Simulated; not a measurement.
## Single-point calculation, with input and output: Sn₈HO (part 2 of 2)

Sn₈HO (slab, 20 atoms in the cell); DFT PBE+D3(BJ), scalar-relativistic, plane waves, PAW, no spin polarisation; cutoff 420 eV, 3×3×1 k-mesh, Gaussian smearing of 0.1 eV. The structure derives from an entry of the Crystallography Open Database. It belongs to a series of runs on one base structure; here: the whole at its places in the relaxed adsorbed structure.

Geometry of the input (Å; fractional positions):
```
9.2964  0.0000  0.0000
-4.6482  8.0509  0.0000
0.0000  0.0000  24.4256
Sn 0.6667  0.3333  0.3275
Sn 0.6667  0.8333  0.3275
Sn 0.1667  0.3333  0.3275
Sn 0.1667  0.8333  0.3275
Sn 0.5000  0.5000  0.3664
Sn 0.5000  0.0000  0.3664
Sn -0.0000  0.5000  0.3664
Sn 0.0000  0.0000  0.3664
Sn 0.0786  0.7905  0.4529
Sn 0.0695  0.2854  0.4518
Sn 0.5796  0.7891  0.4529
Sn 0.5789  0.2891  0.4531
Sn 0.9085  0.9535  0.5049
Sn 0.9080  0.4574  0.5045
Sn 0.4091  0.9535  0.5034
Sn 0.3994  0.4487  0.5009
O  0.8036  0.6165  0.5958
O  0.6886  0.6752  0.6115
H  0.7921  0.5466  0.6273
H  0.5947  0.6073  0.5865
```

### Output, continued
```
  k-point 0: bands = ["-24.4153", "-22.1483", "-22.1387", "-22.1382", "-22.1342", "-22.1134", "-22.1035", "-22.1033", "-22.0821", "-22.0698", "-22.0666", "-22.0655", "-22.0629", "-22.0433", "-22.0421", "-22.0222", "-22.0216", "-22.0184", "-22.0153", "-21.9965", "-21.9943", "-21.9247", "-21.9195", "-21.9145", "-21.9129", "-21.9117", "-21.8807", "-21.8772", "-21.8679", "-21.8640", "-21.8517", "-21.8495", "-21.8432", "-21.8267", "-21.8199", "-21.8144", "-21.8134", "-21.8110", "-21.7888", "-21.7869", "-21.7766", "-21.7730", "-21.7672", "-21.7643", "-21.7620", "-21.7521", "-21.7476", "-21.7452", "-21.7419", "-21.7411", "-21.7377", "-21.7308", "-21.7280", "-21.7217", "-21.7197", "-21.7144", "-21.7127", "-21.7114", "-21.7064", "-21.7038", "-21.6975", "-21.6835", "-21.6804", "-21.6786", "-21.6776", "-21.6720", "-21.6688", "-21.6681", "-21.6633", "-21.6562", "-21.6536", "-21.6484", "-21.6419", "-21.6410", "-21.6343", "-21.6283", "-21.6158", "-21.5962", "-21.5857", "-21.5755", "-21.5616", "-18.9485", "-10.8487", "-9.8475", "-9.4274", "-9.1595", "-9.1469", "-9.1398", "-8.4208", "-7.8840", "-7.8708", "-7.8388", "-7.6029", "-7.5829", "-6.9643", "-6.8672", "-6.3982", "-6.0704", "-6.0425", "-5.0788", "-3.9972", "-3.2281", "-3.1968", "-3.1685", "-3.1154", "-2.9496", "-2.5621", "-2.4598", "-2.4555", "-1.8942", "-1.8832", "-1.8316", "-1.7394", "-1.2922", "-1.2861", "-1.2062", "-1.1969", "-1.0769", "-0.9521", "-0.3616", "-0.3507", "-0.2229", "-0.0257", "0.2000", "0.8402", "0.9177", "0.9561", "1.0616", "1.0943", "1.2700", "1.6668", "1.7372", "1.9413", "2.2091", "2.2201", "2.2864", "2.4131", "2.5116", "2.9717", "3.0523", "3.2794", "3.5250", "3.5763"]
  k-point 1: bands = ["-24.4153", "-22.1572", "-22.1532", "-22.1395", "-22.1377", "-22.1168", "-22.1139", "-22.0934", "-22.0872", "-22.0645", "-22.0621", "-22.0608", "-22.0561", "-22.0310", "-22.0257", "-22.0197", "-22.0191", "-22.0140", "-22.0031", "-22.0021", "-21.9930", "-21.9268", "-21.9239", "-21.9189", "-21.9168", "-21.9071", "-21.8929", "-21.8778", "-21.8705", "-21.8624", "-21.8546", "-21.8479", "-21.8417", "-21.8215", "-21.8127", "-21.8064", "-21.8045", "-21.8033", "-21.7951", "-21.7913", "-21.7896", "-21.7757", "-21.7705", "-21.7652", "-21.7627", "-21.7583", "-21.7553", "-21.7505", "-21.7464", "-21.7392", "-21.7358", "-21.7330", "-21.7322", "-21.7276", "-21.7223", "-21.7194", "-21.7176", "-21.7082", "-21.7027", "-21.7011", "-21.6981", "-21.6897", "-21.6870", "-21.6792", "-21.6726", "-21.6696", "-21.6671", "-21.6605", "-21.6561", "-21.6541", "-21.6518", "-21.6458", "-21.6418", "-21.6407", "-21.6342", "-21.6315", "-21.6159", "-21.5900", "-21.5846", "-21.5731", "-21.5621", "-18.9485", "-10.6042", "-9.9119", "-9.8299", "-9.4232", "-9.3032", "-8.9296", "-8.4543", "-8.1650", "-7.7664", "-7.6706", "-7.5045", "-7.1015", "-6.8982", "-6.6649", "-6.1200", "-5.9910", "-5.3166", "-5.0965", "-4.5982", "-3.9800", "-3.7023", "-3.5771", "-3.2399", "-3.1910", "-2.8221", "-2.6006", "-2.3694", "-2.2276", "-2.0000", "-1.9754", "-1.7929", "-1.5182", "-1.4305", "-1.3118", "-1.1545", "-1.0286", "-0.9262", "-0.0736", "0.1221", "0.1650", "0.3802", "0.6649", "1.0584", "1.1791", "1.5178", "1.5938", "1.6441", "1.7886", "1.9651", "2.0644", "2.2034", "2.2567", "2.3475", "2.4296", "2.7591", "2.7841", "2.8409", "2.8954", "3.1925", "3.5207", "3.5556"]
  k-point 2: bands = ["-24.4153", "-22.1500", "-22.1482", "-22.1448", "-22.1397", "-22.1139", "-22.1033", "-22.1022", "-22.1017", "-22.0652", "-22.0628", "-22.0568", "-22.0531", "-22.0457", "-22.0438", "-22.0106", "-22.0096", "-22.0057", "-22.0052", "-21.9967", "-21.9945", "-21.9252", "-21.9210", "-21.9164", "-21.9132", "-21.9056", "-21.8835", "-21.8815", "-21.8791", "-21.8646", "-21.8559", "-21.8516", "-21.8492", "-21.8145", "-21.8078", "-21.8038", "-21.8008", "-21.7959", "-21.7909", "-21.7881", "-21.7842", "-21.7764", "-21.7749", "-21.7701", "-21.7678", "-21.7646", "-21.7566", "-21.7533", "-21.7447", "-21.7429", "-21.7407", "-21.7352", "-21.7335", "-21.7273", "-21.7222", "-21.7204", "-21.7167", "-21.7033", "-21.7001", "-21.6970", "-21.6898", "-21.6870", "-21.6838", "-21.6809", "-21.6787", "-21.6745", "-21.6701", "-21.6675", "-21.6659", "-21.6589", "-21.6566", "-21.6466", "-21.6425", "-21.6376", "-21.6359", "-21.6113", "-21.6094", "-21.5960", "-21.5810", "-21.5781", "-21.5588", "-18.9485", "-10.6194", "-9.9890", "-9.8412", "-9.2346", "-9.2120", "-8.9263", "-8.4503", "-8.1877", "-7.7512", "-7.7413", "-7.5799", "-7.5647", "-6.9296", "-6.3752", "-5.9695", "-5.9426", "-5.3807", "-5.2248", "-4.2066", "-3.9741", "-3.4755", "-3.4303", "-3.2227", "-2.8882", "-2.8081", "-2.7856", "-2.7349", "-2.3352", "-2.3235", "-2.2415", "-2.1987", "-1.4051", "-1.2101", "-1.1190", "-1.1052", "-0.9832", "-0.5953", "-0.4172", "-0.0716", "0.3178", "0.3478", "0.8815", "1.0604", "1.2202", "1.2388", "1.2734", "1.5717", "1.6101", "1.6913", "1.9438", "2.0860", "2.5992", "2.6765", "2.8433", "2.8819", "2.8966", "3.1025", "3.1198", "3.1970", "3.3564", "3.4365"]
  k-point 4: bands = ["-24.4153", "-22.1570", "-22.1533", "-22.1401", "-22.1371", "-22.1167", "-22.1140", "-22.0932", "-22.0873", "-22.0637", "-22.0632", "-22.0606", "-22.0560", "-22.0309", "-22.0257", "-22.0196", "-22.0190", "-22.0142", "-22.0038", "-22.0012", "-21.9932", "-21.9266", "-21.9239", "-21.9192", "-21.9168", "-21.9071", "-21.8931", "-21.8781", "-21.8700", "-21.8628", "-21.8545", "-21.8472", "-21.8419", "-21.8213", "-21.8121", "-21.8070", "-21.8048", "-21.8033", "-21.7956", "-21.7911", "-21.7888", "-21.7757", "-21.7709", "-21.7648", "-21.7628", "-21.7588", "-21.7554", "-21.7496", "-21.7461", "-21.7390", "-21.7364", "-21.7335", "-21.7324", "-21.7276", "-21.7227", "-21.7197", "-21.7177", "-21.7085", "-21.7022", "-21.7010", "-21.6977", "-21.6886", "-21.6881", "-21.6795", "-21.6730", "-21.6687", "-21.6673", "-21.6601", "-21.6562", "-21.6534", "-21.6520", "-21.6464", "-21.6426", "-21.6401", "-21.6344", "-21.6313", "-21.6162", "-21.5895", "-21.5845", "-21.5734", "-21.5622", "-18.9485", "-10.6037", "-9.8997", "-9.8438", "-9.4229", "-9.3025", "-8.9290", "-8.4516", "-8.1861", "-7.7612", "-7.6542", "-7.4995", "-7.1002", "-6.8962", "-6.6693", "-6.1230", "-5.9918", "-5.3281", "-5.1053", "-4.5985", "-3.9514", "-3.7063", "-3.5830", "-3.2275", "-3.1844", "-2.8400", "-2.6058", "-2.3714", "-2.2249", "-2.0013", "-1.9634", "-1.7932", "-1.5251", "-1.4275", "-1.3118", "-1.1566", "-1.0363", "-0.9295", "-0.0680", "0.1356", "0.1770", "0.3682", "0.6413", "1.0815", "1.1833", "1.4475", "1.5951", "1.7016", "1.7619", "1.9447", "2.0598", "2.2099", "2.2703", "2.3894", "2.4555", "2.7542", "2.7888", "2.8350", "2.8748", "3.2212", "3.4867", "3.5502"]
```

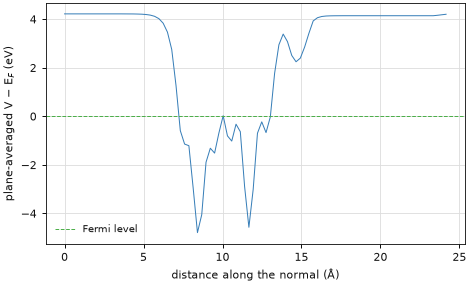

**Figure 1.** Plane average of the electrostatic potential energy of an electron across the cell, from the Fermi level. The vacuum level lies 4.14 eV above the Fermi level on the upper side and 4.22 eV on the lower.

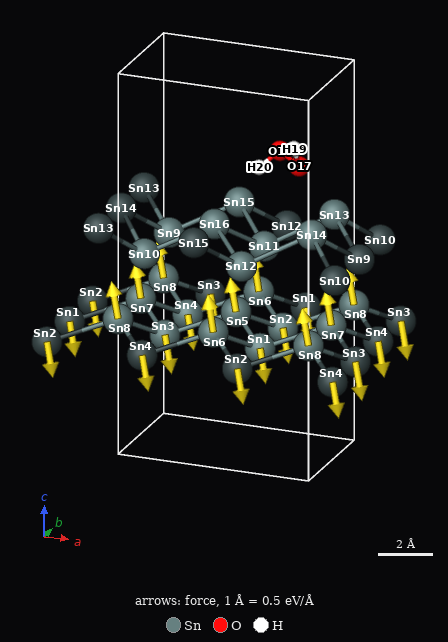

**Figure 2.** Forces on the atoms as yellow arrows (ball-and-stick view of the cell of the calculation, with the vacuum cut short, seen slightly off an axis; neighbours outside the cell are drawn fainter; atoms are numbered from 1 in the order of the input); the smallest are left out. The largest act on Sn3 (0.76 eV/Å); Sn6 (0.73 eV/Å); Sn8 (0.73 eV/Å); Sn2, Sn4, Sn7 (0.70 eV/Å), among others. The geometry is not a stationary point of this energy.

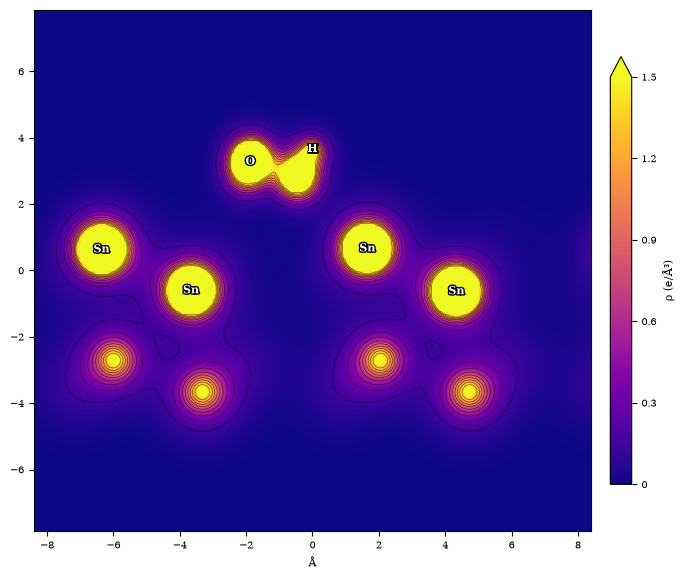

**Figure 3.** Valence charge density (pseudo) on the (110) plane of the calculation cell, a cut from vacuum to vacuum. Sn–Sn (2.98 Å): ρ is about 0.27 e/Å³ halfway. The density dies away to nearly zero in the vacuum. In a PAW calculation such maps are meaningful between the atoms, not at the nuclei.

### Results in brief

```tsv
quantity	value
outcome	converged
electrons treated	238
free energy	−97550.4069 eV
vacuum level above the Fermi level, top face	4.14 eV
vacuum level above the Fermi level, bottom face	4.22 eV
Fermi energy	−0.509 eV
gap on the k-point mesh	0.18 eV
vacuum level above the Fermi level (upper face)	4.14 eV
largest force (length of the vector)	0.759 eV/Å
wall time	25 s (CPU time 97 s)
peak memory	4.6 GiB
```

Hardware used: 4 threads of Intel Xeon Platinum 8488C (Sapphire Rapids). The host was shared, and the program was a development build.
